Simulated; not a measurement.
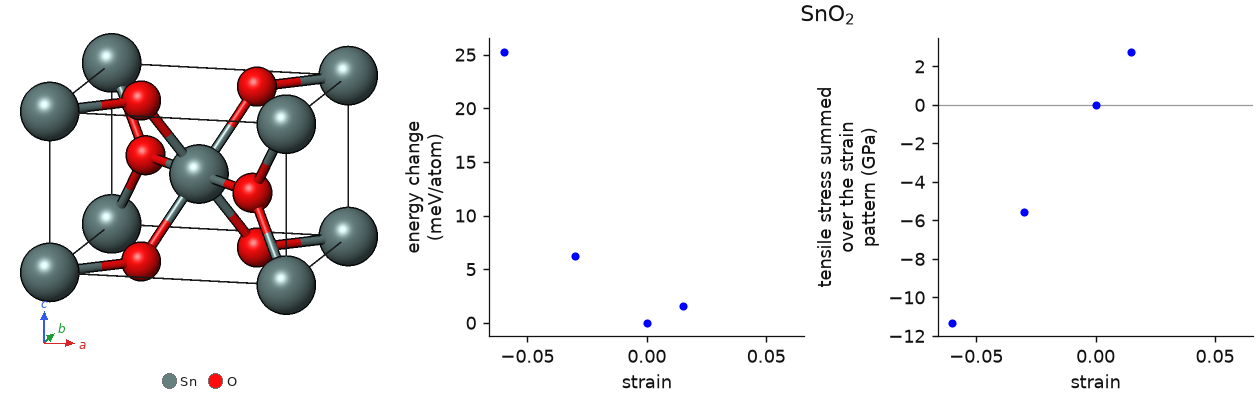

Plotted: energy change and tensile stress summed over the strain pattern against strain for SnO₂, space group P4_2/mnm (No. 136). The cell is drawn beside the plot.

Starting cell:
```
CELL_PARAMETERS angstrom
4.75982 0.00000 0.00000
0.00000 4.76006 0.00000
0.00000 0.00000 3.20071
ATOMIC_POSITIONS crystal
Sn 0.50000 0.50000 0.50000
Sn 0.00000 0.00000 0.00000
O 0.30586 0.30596 0.00000
O 0.80586 0.19404 0.50000
O 0.19414 0.80596 0.50000
O 0.69414 0.69404 0.00000
```

Computed with an electronic-structure code: homogeneous strain of a crystal along one Voigt pattern with engineering shear, fractional coordinates fixed, by plane-wave density functional theory with PAW datasets, free energies less that of the undisturbed cell; scalar-relativistic. Level: r2SCAN, no spin polarisation.

```tsv
setting	value
wave cutoff	500 eV
k mesh	6×6×8
occupations	Gaussian
smearing width	0.05 eV
k shift	(0, 0, 0) (mesh steps)
start	relaxed
strain pattern	(1, -1, 0, 0, 0, 0) (xx yy zz yz xz xy with engineering shear)
```

The points at strain 0.045 and 0.060 are left out of the plot. What values does the calculation give there?

| strain | energy change (meV/atom) | tensile stress summed over the strain pattern (GPa) |
| --- | --- | --- |
| 0.045 | 14.15 | 8.4 |
| 0.060 | 25.28 | 11.3 |

Timing: 6 of the runs behind this (r2SCAN single point; inputs of 6 atoms) took 7.8 to 37 s of wall time each (median 36 s), on 1 to 2 threads of AMD EPYC 7R43 (Zen 3) or Intel Xeon at 2.5 GHz (Skylake/Cascade Lake). Launch command of the longest: `dft run input.yaml --threads 1 --pin off --max-ram 2560MiB --backend cpu --events-out ev --progress --plain --runs-dir out`. The hosts were shared, and the program was a development build.
